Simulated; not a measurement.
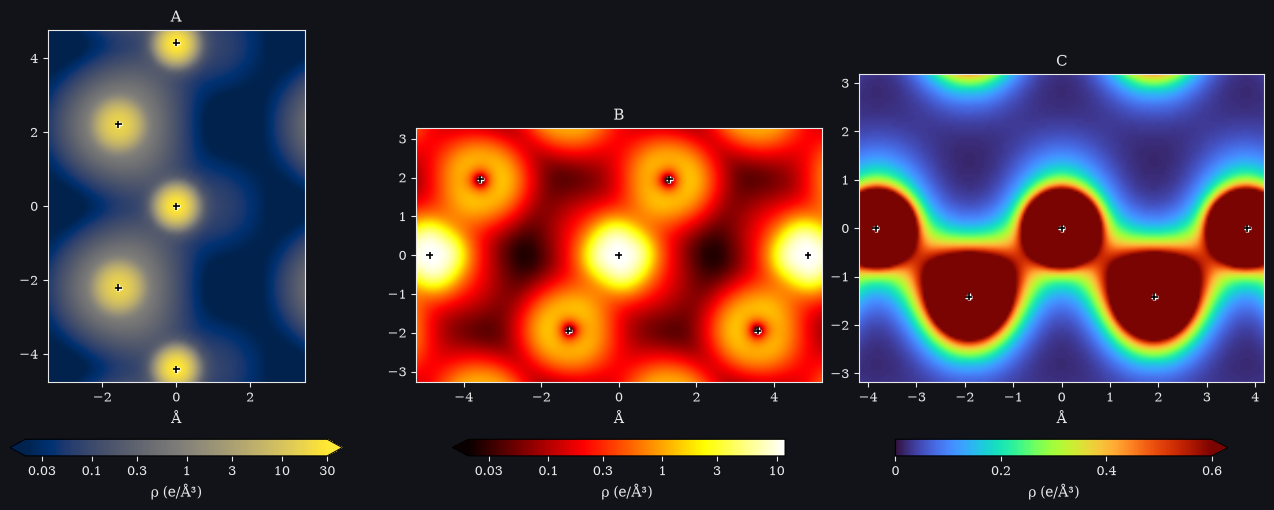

The valence electron density of 3 systems, each on a plane through atoms (crosses mark nuclei in the plane).

The calculation used an electronic-structure code, DFT, HSE06, plane waves, PAW.

System 1: GaAs, the (100) plane of the conventional cell. Space group I-4m2; started from the measured structure prototype, which need not be the ambient phase; changed on purpose from its base cell (biaxial xy strain -4.2%); computed pressure about 8 GPa in this cell.

```yaml
crystal:
  lattice:
    - [2.71353, 2.71353, 0.00000]
    - [-2.71353, 2.71353, 0.00000]
    - [0.00000, 0.00000, 5.66617]
  atoms:
    - { symbol: Ga, position: [0.00000, 0.00000, 0.00000] }
    - { symbol: Ga, position: [0.50000, 0.50000, 0.50000] }
    - { symbol: As, position: [0.50000, 0.00000, 0.25000] }
    - { symbol: As, position: [0.00000, 0.50000, 0.75000] }
```

System 2: MgTe, the (110) plane of the conventional cell. Space group F-43m; a cell that goes back to a database of computed crystals (as listed there, or changed since), not necessarily the ambient phase; started from the database structure prototype, which need not be the ambient phase; changed on purpose from its base cell (hydrostatic strain -3.5%); computed pressure about 5 GPa in this cell.

```yaml
crystal:
  lattice:
    - [6.24315, 0.00000, 0.00000]
    - [0.00000, 0.00000, -6.24315]
    - [0.00000, 6.24315, 0.00000]
  atoms:
    - { symbol: Mg, position: [0.50000, 0.50000, 0.00000] }
    - { symbol: Mg, position: [0.00000, 0.50000, 0.50000] }
    - { symbol: Mg, position: [0.00000, 0.00000, 0.00000] }
    - { symbol: Mg, position: [0.50000, 0.00000, 0.50000] }
    - { symbol: Te, position: [0.75000, 0.75000, 0.25000] }
    - { symbol: Te, position: [0.25000, 0.75000, 0.75000] }
    - { symbol: Te, position: [0.25000, 0.25000, 0.25000] }
    - { symbol: Te, position: [0.75000, 0.25000, 0.75000] }
```

System 3: PtS₂, the (110) plane of the conventional cell. Space group P-3m1; started from the measured structure prototype, which need not be the ambient phase; changed on purpose from its base cell (hydrostatic strain -4.9%); not relaxed (largest force 0.4 eV/Å); computed pressure about 14 GPa in this cell.

```
Pt S
1.0
     3.37926    0.00000    0.00000
    -1.68963    2.92652    0.00000
     0.00000    0.00000    4.87284
Pt S
1 2
Direct
  0.00000 0.00000 0.00000
  0.33333 0.66667 0.26651
  0.66667 0.33333 0.73349
```

Q: Which map belongs to which system?

A: Panel A is system 2, MgTe: the plane holds Mg and Te. Mg–Te (2.70 Å): the density is about 0.36 e/Å³ at the midpoint. Panel B is system 3, PtS₂: the plane holds Pt and S. Pt–S (2.34 Å): ρ is about 0.74 e/Å³ halfway. Panel C is system 1, GaAs: the plane holds Ga and As. Ga–As (2.38 Å): ρ at the midpoint is about 0.56 e/Å³.

Run times: 3 timed runs behind this (HSE06 single point; inputs of 2 to 3 atoms) needed 31 to 42 s of wall time each, on 4 threads of Arm Neoverse V1 or Intel Xeon Platinum 8488C (Sapphire Rapids). Launch command: `dft run input.yaml --threads 4 --pin off --max-ram 5529MiB --backend cpu --events-out ev --progress --plain --runs-dir out`. The hosts were shared, so the times are rough. The program was a development build.
